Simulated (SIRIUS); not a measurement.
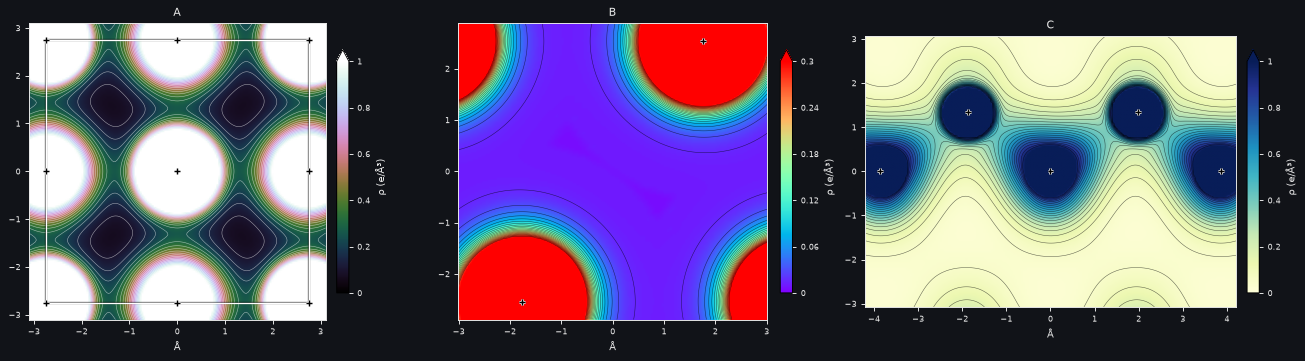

The electron density of 3 systems, each on a plane through atoms (crosses mark nuclei in the plane).

These are results of Kohn-Sham DFT of a periodic cell, PBE, all-electron FP-LAPW (SIRIUS), not measurements.

System 1: CdS, the (001) plane of the conventional cell. Space group Fm-3m; a cell that goes back to a database of computed crystals (as listed there, or changed since), not necessarily the ambient phase.

```xyz
8
Lattice="5.5065 0.0000 0.0000 0.0000 5.5065 0.0000 0.0000 0.0000 5.5065" Properties=species:S:1:pos:R:3 pbc="T T T"
Cd    0.0000    0.0000    0.0000
Cd    2.7532    2.7532    0.0000
Cd    2.7532    0.0000    2.7532
Cd    0.0000    2.7532    2.7532
S     2.7532    0.0000    0.0000
S     0.0000    2.7532    0.0000
S     0.0000    0.0000    2.7532
S     2.7532    2.7532    2.7532
```

System 2: AlP, the (11̄0) plane of the conventional cell. Space group P1; not relaxed (largest force 0.7 eV/Å).

```
CELL_PARAMETERS angstrom
-2.72550 0.00000 -2.72550
-2.72550 2.72550 0.00000
0.00000 2.72550 -2.72550
ATOMIC_POSITIONS crystal
P 0.75291 0.76755 0.73092
Al 0.00639 0.00388 0.99849
```

System 3: Cs, the (010) plane of the conventional cell. Space group P-1; a cell that goes back to a database of computed crystals (as listed there, or changed since), not necessarily the ambient phase.

```cif
data_structure
_symmetry_space_group_name_H-M 'P 1'
_symmetry_Int_Tables_number 1
_cell_length_a 5.3116
_cell_length_b 5.3646
_cell_length_c 5.3811
_cell_angle_alpha 108.534
_cell_angle_beta 109.325
_cell_angle_gamma 107.332
_cell_volume 122.48
loop_
_atom_site_label
_atom_site_type_symbol
_atom_site_fract_x
_atom_site_fract_y
_atom_site_fract_z
_atom_site_occupancy
Cs1 Cs 0.50000 0.50000 0.50000 1
```

**Match each panel to its system.**

Panel A is system 1, CdS: the plane holds Cd and S. Cd–S (2.75 Å): ρ is about 0.27 e/Å³ halfway. Panel B is system 3, Cs: the plane holds Cs. Panel C is system 2, AlP: the plane holds P and Al. Al–P (2.31 Å): ρ at the midpoint is about 0.57 e/Å³.

Timing: 3 timed runs behind this (PBE single point) took 40 s to 5.1 min of wall time each, on one thread of Arm Neoverse V1 or Arm Neoverse V2. The hosts were shared, so the times are rough.
